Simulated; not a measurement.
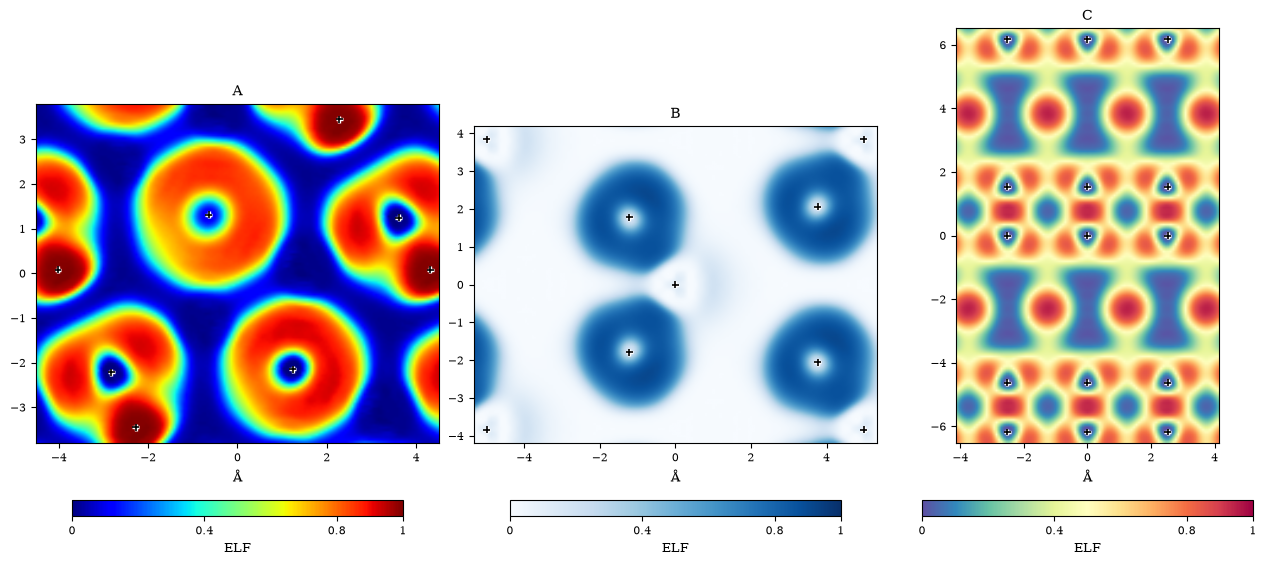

The electron localisation function of 3 systems, each on a plane through atoms (crosses mark nuclei in the plane).

Computed with DFT, PBE, plane-wave PAW, default files, scalar-relativistic.

System 1: Li₈H₈SeS₇ (cell with a defect), the (101̄) plane of the calculation cell. 

```xyz
24
Lattice="-6.1569 0.0000 5.5148 6.1569 -5.6184 0.0000 6.1569 5.6184 0.0000" Properties=species:S:1:pos:R:3 pbc="T T T"
Li    3.0443   -0.0542    2.7087
Li    3.0867    2.7990    0.0109
Li    3.0435   -2.7433    0.0736
Li   -3.0750   -0.0011    2.7696
Li   -0.0034   -0.0011    2.7696
Li    6.1920   -2.7433    0.0736
Li    6.1486    2.7990    0.0109
Li    6.1910   -0.0542    2.7087
H     1.4794   -2.4483    3.1303
H     1.4609    0.4307    0.2976
H     7.7744    0.4307    0.2976
H     1.5990    3.1701    3.1303
H     4.6177    2.4593    2.9893
H    10.7745   -0.4173    0.3142
H     4.6177   -0.4006    0.3162
H     4.6176   -3.2143    3.0815
Se    4.6177    1.4646    4.0840
S     4.6176    4.2803    1.3085
S     4.6177   -1.3259    1.3050
S    -1.5392    1.4713    4.0632
S     1.5443   -1.4751    4.0700
S     1.5366    1.3337    1.3042
S     7.6988    1.3336    1.3042
S     1.5341    4.1433    4.0700
```

System 2: AlCuCl₄, the (11̄0) plane of the conventional cell. Space group P-42c; a structure from a database of computed crystals, not necessarily the ambient phase; computed without spin polarisation.

```yaml
crystal:
  lattice:
    - [5.43511, 0.00000, 0.00000]
    - [0.00000, 5.43511, 0.00000]
    - [0.00000, 0.00000, 9.97694]
  atoms:
    - { symbol: Al, position: [0.00000, 0.50000, 0.25000] }
    - { symbol: Al, position: [0.50000, 0.00000, 0.75000] }
    - { symbol: Cu, position: [0.00000, 0.00000, 0.00000] }
    - { symbol: Cu, position: [0.00000, 0.00000, 0.50000] }
    - { symbol: Cl, position: [0.27077, 0.23572, 0.87246] }
    - { symbol: Cl, position: [0.72923, 0.76428, 0.87246] }
    - { symbol: Cl, position: [0.23572, 0.27077, 0.37246] }
    - { symbol: Cl, position: [0.27077, 0.76428, 0.62754] }
    - { symbol: Cl, position: [0.72923, 0.23572, 0.62754] }
    - { symbol: Cl, position: [0.23572, 0.72923, 0.12754] }
    - { symbol: Cl, position: [0.76428, 0.27077, 0.12754] }
    - { symbol: Cl, position: [0.76428, 0.72923, 0.37246] }
```

System 3: C, the (100) plane of the conventional cell. Space group P6₃/mmc; not relaxed (largest force 0.3 eV/Å); computed pressure about 2 GPa in this cell.

```
C
1.0
     2.52210    0.00000    0.00000
    -1.26105    2.18420    0.00000
     0.00000    0.00000   12.35570
C
12
Direct
  0.00000 0.00000 0.18750
  0.00000 0.00000 0.68750
  0.00000 0.00000 0.31250
  0.00000 0.00000 0.81250
  0.33333 0.66667 0.52083
  0.66667 0.33333 0.02083
  0.33333 0.66667 0.97917
  0.66667 0.33333 0.47917
  0.33333 0.66667 0.64583
  0.66667 0.33333 0.14583
  0.33333 0.66667 0.85417
  0.66667 0.33333 0.35417
```

Q: Which map belongs to which system?

A: Panel A is system 1, Li₈H₈SeS₇: the plane holds H, Se and S. S–H (1.35 Å): the ELF climbs to about 1 towards the hydrogen, as it does in any bond to H: an ordinary covalent bond to hydrogen. Panel B is system 2, AlCuCl₄: the plane holds Al and Cl. Al–Cl (2.16 Å): the ELF peaks at about 0.85 in the valence shell of Cl, 1.0 Å from its nucleus, and is about 0.85 at the midpoint. Panel C is system 3, C: the plane holds C. C–C (1.54 Å): the ELF peaks at about 0.95 between the atoms, as expected for a shared electron pair.

Time and hardware: 3 timed runs behind this (inputs of 12 to 24 atoms) took 9.7 s to 1.9 min of wall time each, on one thread of Arm Neoverse V1 or Intel Xeon Platinum 8488C (Sapphire Rapids), where recorded. Launch command: `dft run input.yaml --threads 1 --pin off --max-ram 2560MiB --backend cpu --events-out ev --progress --plain --runs-dir out`. Some hosts were shared with other jobs. The program was a development build.
